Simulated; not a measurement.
## Two runs on W₃Si₂

System: W₃Si₂ (P4/mbm, 10 atoms in the cell).
Method of run 1: DFT PBE, scalar-relativistic, plane waves, PAW, no spin polarisation.

The structure derives from a Materials Project entry. Text and figures count atoms from 1; the logs count them from 0 in places.

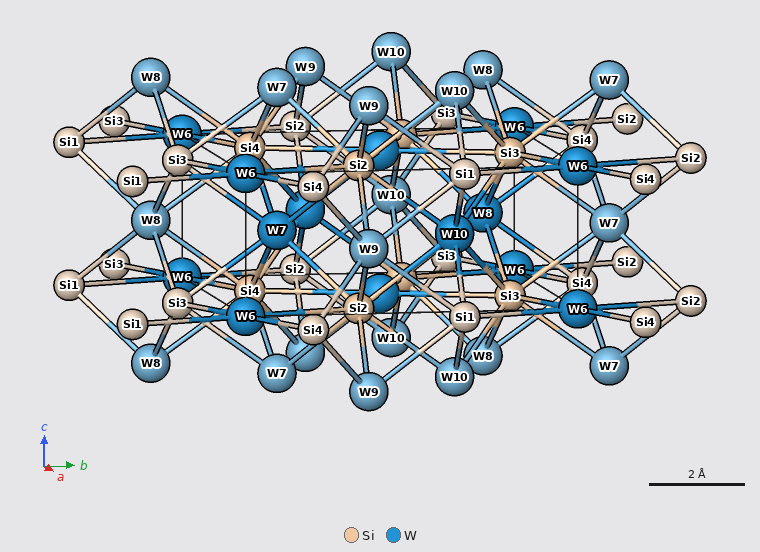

Figure 1. The structure (ball-and-stick view of the cell of the calculation, seen slightly off an axis; neighbours outside the cell are drawn fainter; atoms are numbered from 1 in the order of the input). An atom can appear more than once, as a periodic image.

The input, run 1:
```yaml
crystal:
  lattice:
    - [7.1604370404, 0.0, 0.0]
    - [0.0, 7.1604370404, 0.0]
    - [0.0, 0.0, 3.047335672]
  atoms:
    - { symbol: Si, position: [0.1342329886, 0.6342329886, 0.0] }
    - { symbol: Si, position: [0.8657670114, 0.3657670114, 0.0] }
    - { symbol: Si, position: [0.6342329886, 0.8657670114, 0.0] }
    - { symbol: Si, position: [0.3657670114, 0.1342329886, 0.0] }
    - { symbol: W, position: [0.5, 0.5, 0.0] }
    - { symbol: W, position: [0.0, 0.0, 0.0] }
    - { symbol: W, position: [0.6595119696, 0.1595119696, 0.5] }
    - { symbol: W, position: [0.3404880304, 0.8404880304, 0.5] }
    - { symbol: W, position: [0.1595119696, 0.3404880304, 0.5] }
    - { symbol: W, position: [0.8404880304, 0.6595119696, 0.5] }
basis:
  ecutwfc: 420
kpoints:
  mp_grid: { grid: [6, 6, 12] }
hamiltonian:
  xc: pbe
scf:
  occupations: { method: gaussian, width: 0.15 }
output:
  forces: true
  stress: true
  eigenvalues: true
```

Command:
```bash
dft run input.yaml --threads 2 --pin off --max-ram 5120MiB --backend cpu --events-out ev --progress --plain --runs-dir out
```

Hardware: 2 threads of Intel Xeon @ 2.50GHz (Skylake/Cascade Lake), 189 GiB of memory available, shared host.

Output, shortened to warnings, some set-up lines, iterations and results (run 1):
```
Basis set: ecut = 420 eV, 3047 PW (Γ), exchange–correlation on 96×96×48 points (8 copies of the dense FFT grid, shifted against one another)
Symmetry: 16 space group operations
k-points: 70 of 432
Initial density: superposition of atomic densities (neutral atoms: chi_scale 0, normalization atom), corrected by the library's trained network
[...]
SCF iter   1: F=—  HF=-64850.663336 eV  |F-HF|=—  |Δ(HF+E_count)|=         —  Δρ=7.40e-3  dr2=7.72e-2  ethr=1.77e-3  ⟨swp⟩=6.1  Hψ=16313  notcnv=0
SCF iter   2: F=—  HF=-64850.655320 eV  |F-HF|=—  |Δ(HF+E_count)|=   8.02e-3  Δρ=3.96e-3  dr2=1.85e-2  ethr=7.72e-5  ⟨swp⟩=1.4  Hψ=4882  notcnv=0
SCF iter   3: F=—  HF=-64850.653974 eV  |F-HF|=—  |Δ(HF+E_count)|=   1.35e-3  Δρ=5.41e-4  dr2=2.97e-4  ethr=1.85e-5  ⟨swp⟩=2.2  Hψ=5055  notcnv=0
SCF iter   4: F=—  HF=-64850.653980 eV  |F-HF|=—  |Δ(HF+E_count)|=   5.91e-6  Δρ=1.14e-4  dr2=1.92e-5  ethr=2.97e-7  ⟨swp⟩=2.1  Hψ=5803  notcnv=0
SCF iter   5: F=—  HF=-64850.653874 eV  |F-HF|=—  |Δ(HF+E_count)|=   1.06e-4  Δρ=2.43e-5  dr2=5.15e-7  ethr=1.92e-8  ⟨swp⟩=2.0  Hψ=5895  notcnv=0
SCF iter   6: F=-64850.653874 eV  HF=-64850.653874 eV  |F-HF|=1.02e-9  |Δ(HF+E_count)|=   1.03e-7  Δρ=4.32e-6  dr2=1.92e-8  ethr=1.00e-10  ⟨swp⟩=9.7  Hψ=16539  notcnv=0
SCF 1 converged in 6 iterations: F = -64850.653874 eV  dr2 = 1.92e-8
SCF converged after 6 iterations
Free energy (F): -64850.653874 eV
Harris-Foulkes:  -64850.653874 eV  (|F-HF|=1.02e-9)
Internal energy: -64850.566009 eV  (E = F + TS)
E sigma→0 (E₀):  -64850.609941 eV
Entropy (-TS):   -0.087866 eV (-8.787 meV/atom)
Fermi energy:    17.649119 eV
--- Per-component energies (eV) ---
  E_band       = -721.214940
  E_kinetic    = 2860.793479
  E_local      = -4921.129325  (includes V_loc(G=0)·N_el)
  E_nonlocal   = 105.894201
  E_hartree    = 1806.444746
  E_xc         = -1820.833086
  E_vxc        = -1618.172054  (∫ρ·V_xc dr)
  E_paw        = -53426.605882  (= ΣΔE_a)
  E_vpaw       = -761.491967  (= ΣTr[D̂ρ^β])
  E_aug_tail   = -0.000376  (compensation charges beyond the density's cutoff)
  E_ewald      = -9455.129765
  E_smearing   = -0.087866  (= −TS)
  E_closure    = 0.000000  (closes the sum)
  Σ components = -64850.653874   (vs F -64850.653874, Δ=0.00e0)
--- Forces (eV/Å), atoms counted from 1 ---
  atom   1  Si     0.19784475     0.19784475     0.00000000
  atom   2  Si    -0.19784475    -0.19784475     0.00000000
  atom   3  Si     0.19784475    -0.19784475     0.00000000
  atom   4  Si    -0.19784475     0.19784475     0.00000000
  atom   5  W      0.00000000     0.00000000     0.00000000
  atom   6  W      0.00000000     0.00000000     0.00000000
  atom   7  W     -0.36953349    -0.36953349     0.00000000
  atom   8  W      0.36953349     0.36953349     0.00000000
  atom   9  W     -0.36953349     0.36953349     0.00000000
  atom  10  W      0.36953349    -0.36953349     0.00000000
  max |Σ_I F_I| component: 5.55e-17 eV/Å
--- Stress (GPa, compression-positive) ---
      -18.532393       0.000000       0.000000
        0.000000     -18.532393       0.000000
        0.000000       0.000000      -5.768316
  P = ⅓ Tr σ = -14.2777 GPa (-142.777 kbar)
```

Run 2 used a changed input.

The two runs side by side:

| quantity | run 1 | run 2 |
| --- | --- | --- |
| outcome | converged | converged |
| free energy per atom (eV) | −6485.0654 | −6484.9401 |
| energy per atom, smearing taken to zero (eV) | −6485.0610 | −6484.9360 |
| gap on the mesh (eV) | 0.00 | 0.00 |
| pressure (GPa) | −14.28 | −27.94 |
| volume per atom (Å³) | 15.62 | 16.98 |
| largest force (eV/Å) | 0.523 | 0.559 |
| SCF iterations | 6 | 6 |
| irreducible k-points | 70 | 70 |
| plane waves at Γ | 3047 | 3351 |
| wall time (shared host) | 34 s | 38 s |

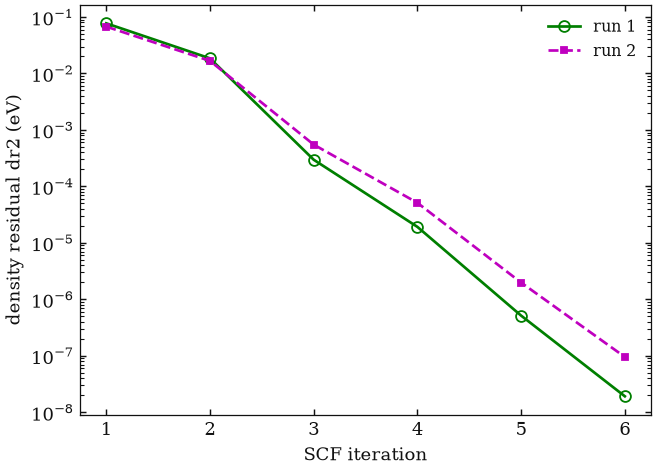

Figure 2. Convergence of the two runs: density residual dr2 against the SCF iteration. Run 1 takes 6 iterations in all, and run 2 takes 6.

What was changed in the input?

The change (lines with − go, lines with + come):
```diff
-    - [0.0, 0.0, 3.047335672]
+    - [0.0, 0.0, 3.3123213826]
```

With the same functional and potentials, run 2 lies 125.3 meV per atom higher. The pressure goes from −14.28 to −27.94 GPa. The largest force goes from 0.523 to 0.559 eV/Å. The volume per atom goes from 15.62 to 16.98 Å³. The number of SCF iterations is the same. The plane waves at Γ go from 3047 to 3351.

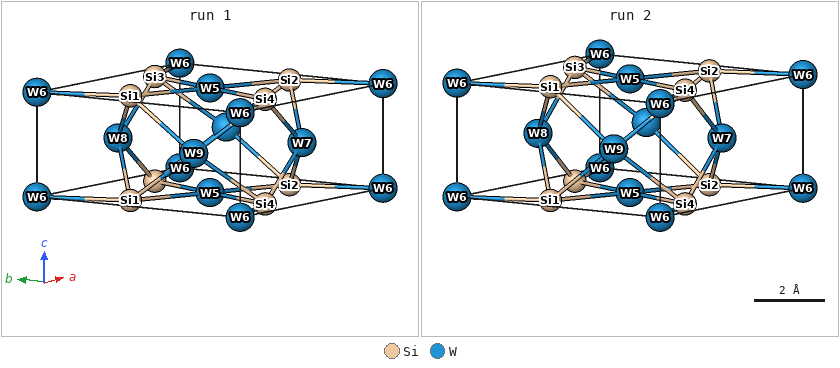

Figure 3. The two input geometries at one scale (ball-and-stick view of the cell of the calculation, seen at an oblique angle). The atoms keep their places relative to the cell (all moves are under 0.005 Å). The volume changes by +8.7 %, with a = b stay at 7.160 Å, c 3.047 → 3.312 Å (+8.7 %). Among the contacts that change: Si–W 2.585 → 2.666 Å, Si–W 2.604 → 2.683 Å.

Output, shortened to warnings, some set-up lines, iterations and results (run 2):
```
Basis set: ecut = 420 eV, 3351 PW (Γ), exchange–correlation on 96×96×48 points (8 copies of the dense FFT grid, shifted against one another)
Symmetry: 16 space group operations
k-points: 70 of 432
Initial density: superposition of atomic densities (neutral atoms: chi_scale 0, normalization atom), corrected by the library's trained network
[...]
SCF iter   1: F=—  HF=-64849.413660 eV  |F-HF|=—  |Δ(HF+E_count)|=         —  Δρ=7.04e-3  dr2=6.76e-2  ethr=1.77e-3  ⟨swp⟩=5.9  Hψ=15980  notcnv=0
SCF iter   2: F=—  HF=-64849.403031 eV  |F-HF|=—  |Δ(HF+E_count)|=   1.06e-2  Δρ=3.71e-3  dr2=1.67e-2  ethr=6.76e-5  ⟨swp⟩=1.7  Hψ=4921  notcnv=0  defer=1
SCF iter   3: F=—  HF=-64849.400577 eV  |F-HF|=—  |Δ(HF+E_count)|=   2.45e-3  Δρ=5.70e-4  dr2=5.50e-4  ethr=1.67e-5  ⟨swp⟩=2.3  Hψ=5802  notcnv=0  defer=1
SCF iter   4: F=—  HF=-64849.400568 eV  |F-HF|=—  |Δ(HF+E_count)|=   8.56e-6  Δρ=1.52e-4  dr2=5.12e-5  ethr=5.50e-7  ⟨swp⟩=2.0  Hψ=5510  notcnv=0  defer=1
SCF iter   5: F=—  HF=-64849.400528 eV  |F-HF|=—  |Δ(HF+E_count)|=   4.01e-5  Δρ=3.22e-5  dr2=1.98e-6  ethr=5.12e-8  ⟨swp⟩=2.0  Hψ=5844  notcnv=0  defer=1
SCF iter   6: F=-64849.400528 eV  HF=-64849.400528 eV  |F-HF|=2.66e-8  |Δ(HF+E_count)|=   1.34e-7  Δρ=7.42e-6  dr2=9.54e-8  ethr=1.00e-10  ⟨swp⟩=8.5  Hψ=20130  notcnv=0
SCF 1 converged in 6 iterations: F = -64849.400528 eV  dr2 = 9.54e-8
SCF converged after 6 iterations
Free energy (F): -64849.400528 eV
Harris-Foulkes:  -64849.400528 eV  (|F-HF|=2.66e-8)
Internal energy: -64849.320183 eV  (E = F + TS)
E sigma→0 (E₀):  -64849.360355 eV
Entropy (-TS):   -0.080345 eV (-8.035 meV/atom)
Fermi energy:    16.058094 eV
--- Per-component energies (eV) ---
  E_band       = -878.834103
  E_kinetic    = 2834.580051
  E_local      = -5237.291329  (includes V_loc(G=0)·N_el)
  E_nonlocal   = 103.387849
  E_hartree    = 1892.112795
  E_xc         = -1809.938559
  E_vxc        = -1603.777204  (∫ρ·V_xc dr)
  E_paw        = -53424.956455  (= ΣΔE_a)
  E_vpaw       = -759.963511  (= ΣTr[D̂ρ^β])
  E_aug_tail   = -0.000327  (compensation charges beyond the density's cutoff)
  E_ewald      = -9207.214208
  E_smearing   = -0.080345  (= −TS)
  E_closure    = -0.000000  (closes the sum)
  Σ components = -64849.400528   (vs F -64849.400528, Δ=0.00e0)
--- Forces (eV/Å), atoms counted from 1 ---
  atom   1  Si     0.09573885     0.09573885     0.00000000
  atom   2  Si    -0.09573885    -0.09573885     0.00000000
  atom   3  Si     0.09573885    -0.09573885     0.00000000
  atom   4  Si    -0.09573885     0.09573885     0.00000000
  atom   5  W      0.00000000    -0.00000000     0.00000000
  atom   6  W      0.00000000     0.00000000     0.00000000
  atom   7  W     -0.39541503    -0.39541503     0.00000000
  atom   8  W      0.39541503     0.39541503     0.00000000
  atom   9  W     -0.39541503     0.39541503     0.00000000
  atom  10  W      0.39541503    -0.39541503     0.00000000
  max |Σ_I F_I| component: 5.55e-17 eV/Å
--- Stress (GPa, compression-positive) ---
      -30.351577       0.000000       0.000000
        0.000000     -30.351577       0.000000
        0.000000       0.000000     -23.130853
  P = ⅓ Tr σ = -27.9447 GPa (-279.447 kbar)
```

For both runs: Spin–orbit coupling is left out, which matters for W. For run 2: The cell is under a tension of 28 GPa at this level, so it is not at its volume of zero pressure.
